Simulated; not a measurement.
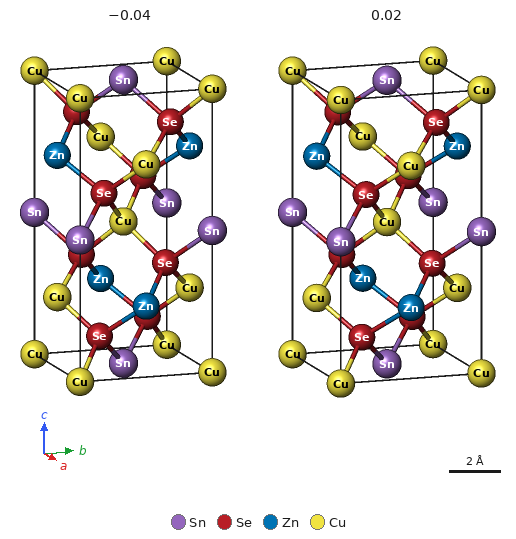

Solid ZnCu$_{2}$SnSe$_{4}$ (set up in I-4), held at several strains, with the atoms relaxed (per unit of the tabulated number the cell is strained by 1.0 along b, 1.0 along a). The picture shows the first and the last member. The picture is a ball-and-stick view of the conventional cell (2 times the calculation's cell), seen slightly off an axis. Lengths and directions refer to the drawn axes.

Computed with an electronic-structure code: PBE, built-in PAW. Settings: plane-wave cutoff 420 eV; k-point mesh 6 × 6 × 6; occupations fermi-dirac; smearing width 0.05 eV; no spin polarisation; atoms relaxed in a fixed cell; force threshold 0.01 eV/Å.

```csv
strain,energy (meV/atom)
−0.04,32.79
−0.02,7.84
−0.01,?
0,0.00
0.01,1.72
0.02,6.83
```

One row is withheld. What does the calculation give there?

A parabola through three neighbouring rows (−0.02, 0, 0.01) gives, with Lagrange weights, (0.3333)(7.84) + (1.0000)(0.00) + (−0.3333)(1.72) = 2.04 meV/atom. The calculation gives 1.94 meV/atom. The estimate is 0.10 meV/atom too high. From the first member to the last: Cu–Se 2.367 → 2.474 Å, Se–Zn 2.425 → 2.528 Å, Se–Sn 2.569 → 2.652 Å.

The whole series:

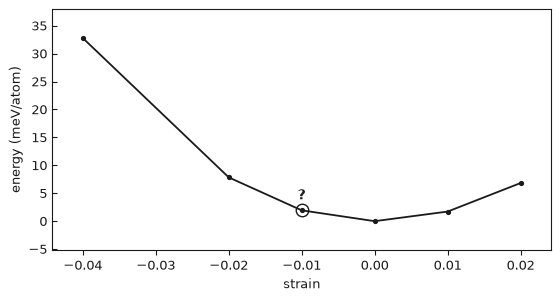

Whether another phase lies lower wasn't checked.

Cost: 6 timed runs behind this (PBE relaxation; inputs of 8 atoms) needed 45 to 62 s of wall time each (median 48 s), on 4 threads of AMD EPYC 7R43 (Zen 3). Launch command: `dft run input.yaml --threads 4 --pin off --max-ram 11264MiB --backend cpu --events-out ev --progress --plain --runs-dir out`. The hosts were shared with other jobs. The program was a development build.
